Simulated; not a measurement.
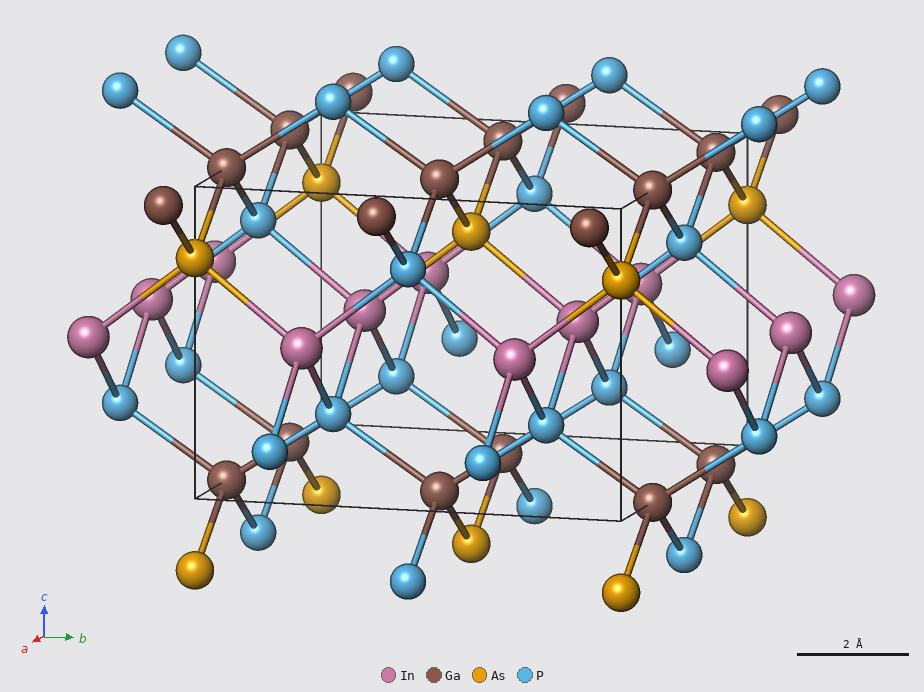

Crystal structure, ball-and-stick style, seen slightly off an axis. The wireframe shows the conventional unit cell. Neighbours across the faces are drawn wherever a bond reaches them.

Bond cut-offs: As–Ga up to 3.04 Å, As–In up to 3.22 Å, Ga–P up to 2.98 Å, In–P up to 3.22 Å (cut-off distances).

The composition is In₂Ga₂AsP₃.

### Which atoms are bonded to As?

Each As has two In and two Ga in a tetrahedral arrangement (about 2.6 Å to In, 2.4 Å to Ga).

### Which atoms are bonded to P?

Two In and two Ga in a tetrahedral arrangement (about 2.6 Å to In, 2.4 Å to Ga).

### Describe the bonded network.

The bonds build a three-dimensional framework.

The initial geometry was a structure listed in the Materials Project, with elements exchanged, so it need not be a known form of the compound. Earlier steps of the study may have refined or changed the cell and positions. It was set up as input for a calculation with the program.

The r2SCAN cell relaxation behind this (8 atoms in its input) was stopped at its time limit after 5.3 min of wall time on one thread of Arm Neoverse V2, with a peak memory of 0.99 GiB. The host was shared with other jobs. The program was a development build.
